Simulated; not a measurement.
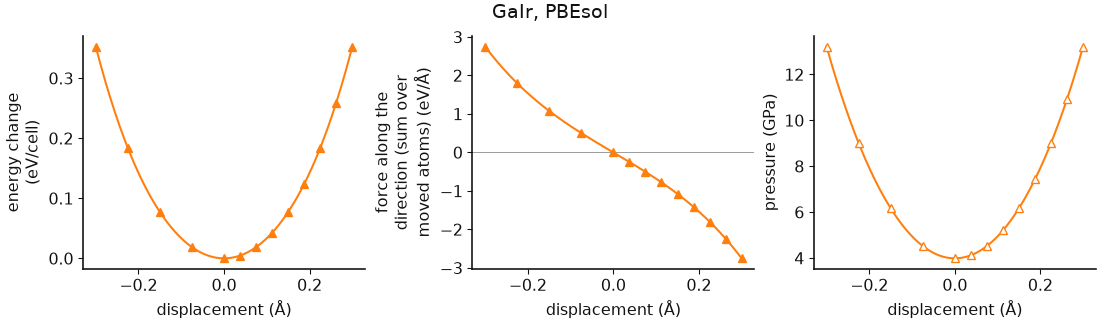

Plotted: energy change, force along the direction (sum over moved atoms) and pressure against displacement for GaIr, space group Pm-3m (No. 221).

Structure:
```xyz
2
Lattice="3.0040 0.0000 0.0000 0.0000 3.0040 0.0000 0.0000 0.0000 3.0040" Properties=species:S:1:pos:R:3 pbc="T T T"
Ga    0.0000    0.0000    0.0000
Ir    1.5020    1.5020    1.5020
```

Calculation: all atoms of one element of a crystal moved along a line, all else fixed, by plane-wave density functional theory with PAW datasets, free energies less that of the undisturbed cell, pressure positive in compression; scalar-relativistic. Level: PBEsol, no spin polarisation.

wave cutoff 420 eV; k mesh 16×16×16; occupations Gaussian; smearing width 0.15 eV; k shift (0, 0, 0) (mesh steps); start as given; moved element Ir; direction (−0.5774, −0.5774, −0.5774) (Cartesian unit vector).

The points at displacement −0.225, −0.075, 0.15 and 0.3 follow from computed ones by symmetry.

Question: Does the undistorted structure sit at the bottom of the curve?

Answer: Yes: the energy rises on both sides of the starting structure, which is therefore a minimum along this path.

Question: Read off the course of the force along the direction (sum over moved atoms).

Answer: It falls from 2.75 eV/Å at displacement −0.3000 Å to −2.75 eV/Å at 0.3000 Å, and changes sign near 0.000 Å.

Question: How does the pressure vary with displacement?

Answer: It goes from 13.217 GPa at displacement −0.3000 Å to 13.217 GPa at 0.3000 Å, not monotonically, with a low of 3.988 GPa at 0.0000 Å.

Caveats: reference crystal is not relaxed.

Timing: 9 of the runs behind this (PBEsol single point; inputs of 2 atoms) took 3.8 to 16 s of wall time each (median 15 s), on one thread of Arm Neoverse V2. Launch command: `dft run input.yaml --threads 1 --pin off --max-ram 2560MiB --backend cpu --events-out ev --progress --plain --runs-dir out`. The hosts were shared, so the times are rough. The program was a development build.
